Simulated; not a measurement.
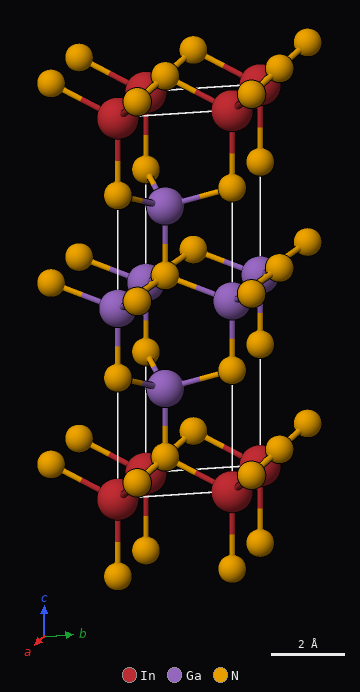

This is solid InGa₃N₄ (set up in P3m1). Style: ball-and-stick. Shown: the cell of the calculation, slightly off an axis.

These are results of DFT PBEsol, scalar-relativistic, plane waves, PAW, not measurements. Set-up: plane-wave cutoff 420 eV; k-point mesh 12 × 12 × 4; occupations gaussian; smearing width 0.02 eV; no spin polarisation.

The variant: Biaxial strain in the a–b plane, +2.0 %, is applied. The c axis and the atoms are relaxed.

> Predict the response.

Cell: a = b 3.264 → 3.329 Å (+2.0 %), c 10.713 → 10.598 Å (−1.1 %). Volume +2.9 %. The In atom moves most relative to the cell: 0.023 Å along +c. By element the largest moves are In 0.023 Å, N 0.019 Å, Ga 0.012 Å. Among the bonded contacts that change: Ga–N 1.982 → 2.009 Å, In–N 2.079 → 2.092 Å, In–N 2.169 → 2.177 Å, Ga–N 1.923 → 1.930 Å. The space group stays P3m1 (No. 156). The energy rises by 10.4 meV per atom. The pressure goes from 0.0 to −4.3 GPa. The principal stresses (compression positive) are 0.0 GPa along c and −6.5 GPa across it.

Drawn alike, the variant:

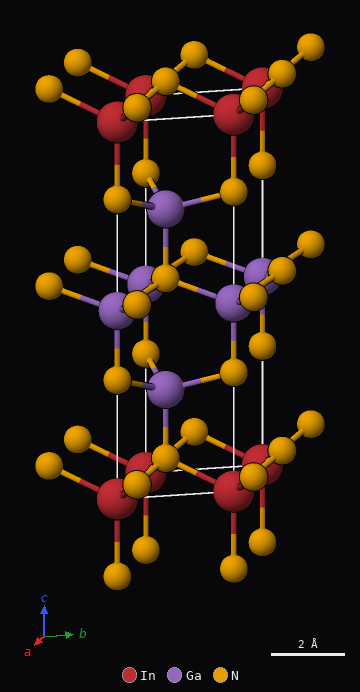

Wall time of the runs with 8 atoms in the input, where recorded: PBEsol single point, 3.9 s; PBEsol cell relaxation, 30 s. They ran on 2 threads of AMD EPYC 9R45 (Zen 5). This isn't a like-for-like benchmark. The hosts were shared, and the program was a development build.
